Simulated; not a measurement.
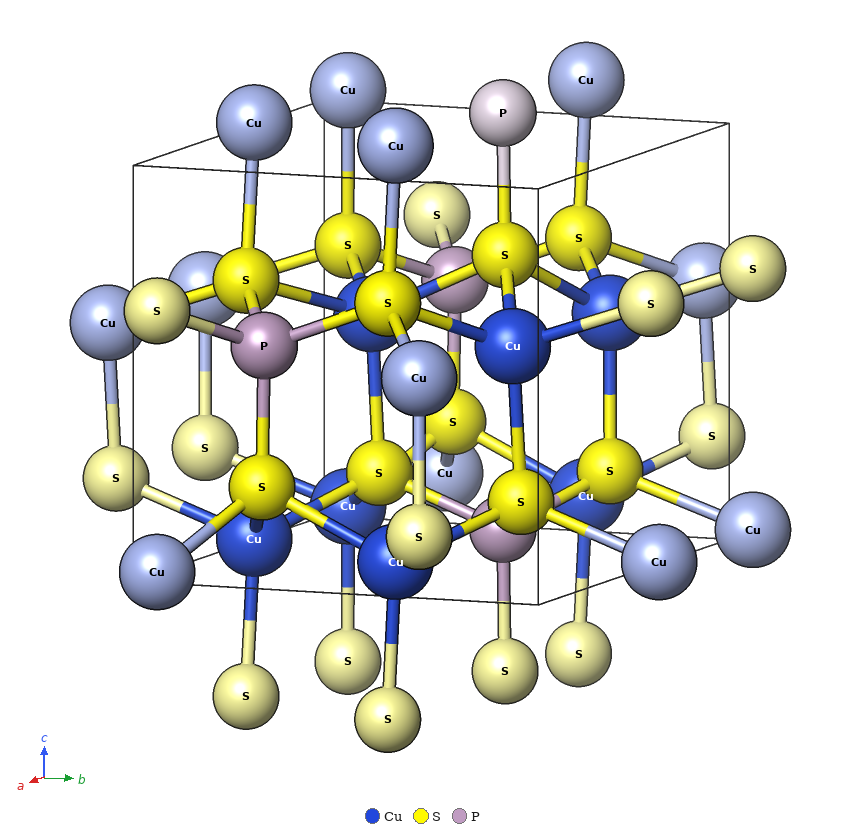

An orthographic ball-and-stick view of the structure, slightly off an axis. Thin lines show the conventional unit cell, with boundary atoms drawn in all their periodic places. Periodic images bonded to atoms of the box are shown as well, in fainter colours.

Cell constants: a = 7.38 Å, b = 6.42 Å, c = 6.17 Å, α = 90.00°, β = 90.00°, γ = 90.00°.

The bonds drawn are Cu–S up to 2.94 Å, P–S up to 2.46 Å (cut-off distances).

The composition is Cu₃PS₄.

Q: Determine the space group.

A: Pmn2_1 (No. 31).

Q: Describe the environment of the Cu atoms.

A: Four S in a distorted tetrahedral arrangement at about 2.3 to 2.4 Å.

Q: What are the neighbours of P?

A: Each P has four S in a tetrahedral arrangement at about 2.1 Å.

Q: Describe the bonded network.

A: The bonds build a three-dimensional framework.

The structure is a structure as deposited in the Crystallography Open Database, scaled to 104.3 % of the listed volume; no relaxation was done. The program was used for an electronic-structure calculation on it.

The run behind this (16 atoms in its input) took 3.6 min on one thread (processor not recorded). The program was a development build.
